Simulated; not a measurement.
**Band-structure calculation of ZrPbO3 (part 2 of 2)**

Continued. System: ZrPbO3 (5 atoms in the cell). Method: DFT, HSE06, plane waves, PAW, no spin polarisation; cutoff 420 eV, 4×4×4 k-mesh, fixed occupations. The structure derives from a Materials Project entry. The geometry comes from this level: r2SCAN (a point of a series of strains).

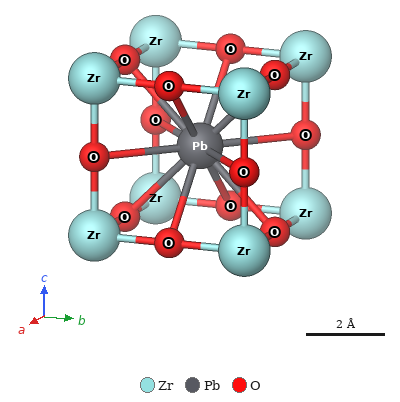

The structure as given in the input (ball-and-stick view of the cell of the calculation, seen slightly off an axis).

Output, continued:
```
  k-point 1: bands = ["-41.1791", "-18.1712", "-17.9892", "-17.9892", "-9.6079", "-9.2548", "-8.8984", "-8.3380", "-8.3380", "-8.3265", "-8.2911", "-8.1521", "1.9822", "5.6660", "5.9887", "5.9887", "7.1762", "7.1762", "7.4065", "7.6521", "8.0103", "8.0103", "13.8777", "14.1875", "14.8102", "14.8102", "16.4071"]
  k-point 2: bands = ["-41.1771", "-18.3351", "-17.9840", "-17.9840", "-9.5114", "-9.1762", "-8.5163", "-8.3749", "-8.3486", "-8.3486", "-8.3255", "-7.9050", "1.5554", "4.3632", "6.0166", "6.0166", "6.8911", "6.8911", "7.2810", "8.0352", "8.0352", "8.7671", "12.2492", "13.9073", "15.1784", "15.1784", "16.8992"]
  k-point 9: bands = ["-41.1688", "-18.3098", "-18.3098", "-18.3098", "-8.6595", "-8.6595", "-8.6595", "-8.2971", "-8.2971", "-7.6752", "-7.6752", "-7.6752", "2.8688", "3.8425", "3.8425", "3.8425", "4.3388", "4.3388", "4.6749", "8.6137", "8.6137", "8.6137", "15.7940", "15.7940", "15.7940", "17.6628", "17.6628"]
```

File bands.tsv:
```
# k_distance	band_0	band_1	band_2	band_3	band_4	band_5	band_6	band_7	band_8	band_9	band_10	band_11	band_12	band_13	band_14	band_15	band_16	band_17	band_18	band_19	band_20	band_21	band_22	band_23	band_24	band_25	band_26
# fermi_ev = 8.767100
# lock_threshold_ev = 1e-6
# [0, 0, 0] at k_distance = 0.000000
# [0, 0.5, 0] at k_distance = 0.755276
# [0.5, 0.5, 0] at k_distance = 1.510551
# [0.5, 0.5, 0.5] at k_distance = 2.265827
# [0, 0.5, 0.5] at k_distance = 3.021103
# [0, 0, 0.5] at k_distance = 3.776378
# levels_relative_to = fermi_ev
# free_energy_ev = -17802.491721
# largest_residual_norms_ev = 1.310e-4 2.534e-4 2.849e-4 2.852e-4 4.550e-4 3.501e-4 3.826e-4 2.602e-4 2.467e-4 2.467e-4 3.789e-4 3.881e-4 6.217e-4 1.200e-3 1.267e-3 1.572e-3 3.597e-3 3.651e-3 2.008e-3 1.039e-3 1.039e-3 1.102e-3 7.102e-4 1.234e-3 1.256e-3 1.359e-3 1.360e-3
0.000000	-49.948301	-26.761488	-26.761488	-26.761488	-18.559352	-18.088668	-18.088668	-17.094494	-17.094494	-17.094494	-16.986336	-16.986336	-6.209611	-2.853256	-2.853256	-2.853256	-1.227570	-1.227570	-1.227570	-0.710699	-0.710699	-0.710699	5.081472	5.081472	5.081472	7.856013	7.856013
0.755276	-49.944185	-27.102211	-26.751059	-26.751059	-18.278472	-17.943319	-17.283437	-17.142021	-17.115722	-17.115722	-17.092620	-16.672070	-7.211678	-4.403889	-2.750460	-2.750460	-1.875956	-1.875956	-1.486140	-0.731862	-0.731862	0.000000	3.482112	5.140230	6.411322	6.411322	8.132069
1.510551	-49.940066	-27.087731	-27.087731	-26.739708	-18.278240	-17.118439	-17.118439	-17.118007	-17.067581	-16.882861	-16.824674	-16.824674	-7.622343	-4.443495	-4.224433	-2.599277	-2.599277	-2.302959	-2.302959	-1.579356	-1.168276	-0.129388	5.546255	5.647253	5.647253	7.436882	7.436882
2.265827	-49.935938	-27.076905	-27.076905	-27.076905	-17.426612	-17.426612	-17.426612	-17.064223	-17.064223	-16.442252	-16.442252	-16.442252	-5.898270	-4.924619	-4.924619	-4.924619	-4.428280	-4.428280	-4.092214	-0.153443	-0.153443	-0.153443	7.026893	7.026893	7.026893	8.895709	8.895709
3.021103	-49.940066	-27.087731	-27.087731	-26.739708	-18.278240	-17.118439	-17.118439	-17.118007	-17.067581	-16.882861	-16.824674	-16.824674	-7.622343	-4.443495	-4.224433	-2.599277	-2.599277	-2.302959	-2.302959	-1.579356	-1.168276	-0.129388	5.546255	5.647253	5.647253	7.436882	7.436882
3.776378	-49.944185	-27.102211	-26.751059	-26.751059	-18.278472	-17.943319	-17.283437	-17.142021	-17.115722	-17.115722	-17.092620	-16.672070	-7.211678	-4.403889	-2.750460	-2.750460	-1.875956	-1.875956	-1.486140	-0.731862	-0.731862	0.000000	3.482112	5.140230	6.411322	6.411322	8.132069
```

File v_z.tsv:
```
# z_ang	v_es[eV]	v_tot[eV]
# format = dft-planar-average/11
# xc	hse06
# density_cutoff_ev	1680
# datasets	Zr=:simpson_from_first_knot:soft:fock:shift=0	Pb=:simpson_from_first_knot:soft:fock:shift=0	O=:simpson_from_first_knot:soft:fock:shift=0
# lattice	4.159531131	0.000000000	0.000000000
# lattice	0.000000000	4.159531131	0.000000000
# lattice	0.000000000	0.000000000	4.159531131
# sites	5
# site	40	0.000000000	0.000000000	0.000000000
# site	82	2.079765565	2.079765565	2.079765565
# site	8	2.079765565	0.000000000	0.000000000
# site	8	0.000000000	0.000000000	2.079765565
# site	8	0.000000000	2.079765565	0.000000000
0.000000	-3.071783e0	-1.430200e1
0.138651	-2.379394e0	-1.346872e1
0.277302	-4.446125e-1	-1.113241e1
0.415953	2.310083e0	-7.721290e0
0.554604	5.506186e0	-3.691818e0
0.693255	8.302814e0	-8.949087e-3
0.831906	9.784181e0	2.236755e0
0.970557	1.041098e1	3.168483e0
1.109208	1.025275e1	2.976426e0
1.247859	9.276788e0	1.843284e0
1.386510	7.773121e0	-1.095754e-1
1.525161	5.873992e0	-2.604115e0
1.663812	4.122965e0	-4.939969e0
1.802463	2.815017e0	-6.726390e0
1.941115	1.976987e0	-7.851541e0
2.079766	1.689001e0	-8.252678e0
2.218417	1.976987e0	-7.851541e0
2.357068	2.815017e0	-6.726390e0
2.495719	4.122965e0	-4.939969e0
2.634370	5.873992e0	-2.604115e0
2.773021	7.773121e0	-1.095754e-1
2.911672	9.276788e0	1.843284e0
3.050323	1.025275e1	2.976426e0
3.188974	1.041098e1	3.168483e0
3.327625	9.784181e0	2.236755e0
3.466276	8.302814e0	-8.949087e-3
3.604927	5.506186e0	-3.691818e0
3.743578	2.310083e0	-7.721290e0
3.882229	-4.446125e-1	-1.113241e1
4.020880	-2.379394e0	-1.346872e1
```

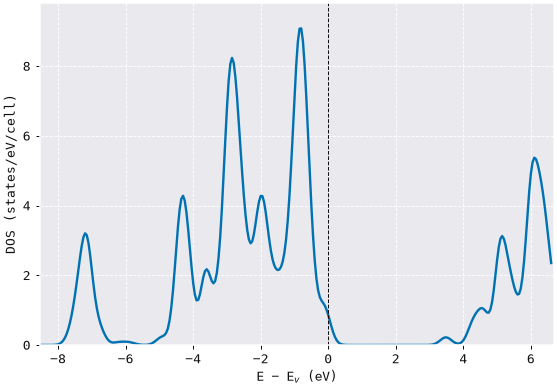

Density of states (the curve is built from the levels of the k mesh with Gaussians 0.4 eV wide, which also blur the band edges), with energies from the valence-band top. There is a gap of 3.48 eV on the k-point mesh. Small ripples come from the finite k-point mesh.

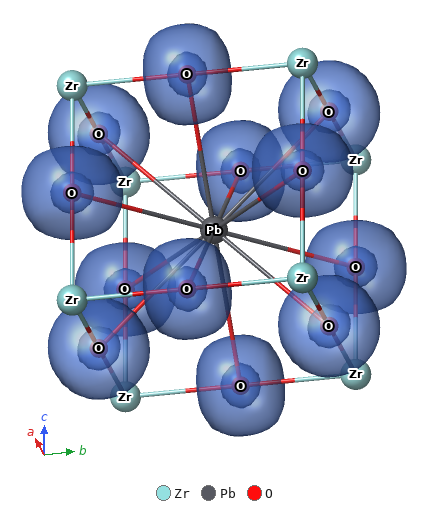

Isosurface of the electron localisation function at 0.7 (blue), seen at an oblique angle. Core shells and regions of very low density are left out. Sticks mark near contacts. The outline is the cell set on symmetry axes. Values along some short contacts: Zr–O (2.08 Å): the ELF peaks at about 0.85 in the valence shell of O, 0.6 Å from its nucleus, and drops to about 0.20 between the two atoms. The plotted fields are those of the smooth pseudo-waves, so they aren't physical inside the PAW spheres.

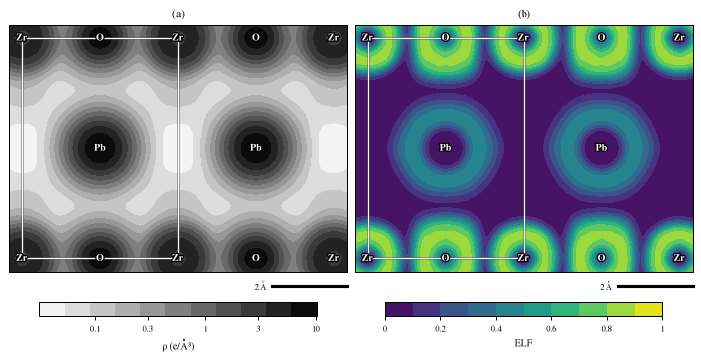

(a) valence charge density (pseudo); (b) electron localisation function on the (011̄) plane of the conventional cell. Atoms in the plane: Zr, Pb and O. Zr–O (2.08 Å): ρ is about 0.7 e/Å³ halfway; the ELF peaks at about 0.85 in the valence shell of O, 0.6 Å from its nucleus, and drops to about 0.20 between the two atoms. Away from the nuclei the density in this plane falls to 0.03 e/Å³ at its lowest. The strong features right at Zr lie inside the PAW spheres (semicore, d or f shells) and say nothing about bonding.

This output came from the following input.

Input:
```yaml
crystal:
  lattice:
    - [4.1595311306, 0.0, 0.0]
    - [0.0, 4.1595311306, 0.0]
    - [0.0, 0.0, 4.1595311306]
  atoms:
    - { symbol: Zr, position: [0.0, 0.0, 0.0] }
    - { symbol: Pb, position: [0.5, 0.5, 0.5] }
    - { symbol: O, position: [0.5, 0.0, 0.0] }
    - { symbol: O, position: [0.0, 0.0, 0.5] }
    - { symbol: O, position: [0.0, 0.5, 0.0] }
kpoints:
  mp_grid: { grid: [4, 4, 4] }
  band_path:
    path:
      - [0.0, 0.0, 0.0]
      - [0.0, 0.5, 0.0]
      - [0.5, 0.5, 0.0]
      - [0.5, 0.5, 0.5]
      - [0.0, 0.5, 0.5]
      - [0.0, 0.0, 0.5]
    npoints: 1
hamiltonian:
  xc: hse06
scf:
  occupations: { method: fixed }
  n_extra_bands: 5
output:
  forces: true
  stress: true
  eigenvalues: true
  write_density: true
  write_potential: true
  elf: true
  volumetric_format: npy
```

Command:
```bash
dft run input.yaml --threads 4 --pin off --max-ram 4608MiB --backend cpu --events-out ev --progress --plain --runs-dir out
```

Results in brief:

- outcome: converged
- space group (tolerance 0.01 Å): Pm-3m (221)
- electrons treated: 44
- free energy: −17802.4917 eV
- Fermi energy: 8.767 eV
- gap on the k-point mesh: 3.48 eV
- pressure: −1.24 GPa
- largest force (length of the vector): under 0.001 eV/Å
- hardware: 4 threads of Intel Xeon @ 2.50GHz (Skylake/Cascade Lake), 32 GiB of memory available, shared host
- wall time: 40 s (CPU time 2.3 min)
- peak memory: 1.3 GiB

Notes:

Warnings of the run: the exchange loop's threshold is looser than advised for the stress; the SCF threshold is looser than advised for the printed stress. Spin–orbit coupling is left out, which matters for Pb.
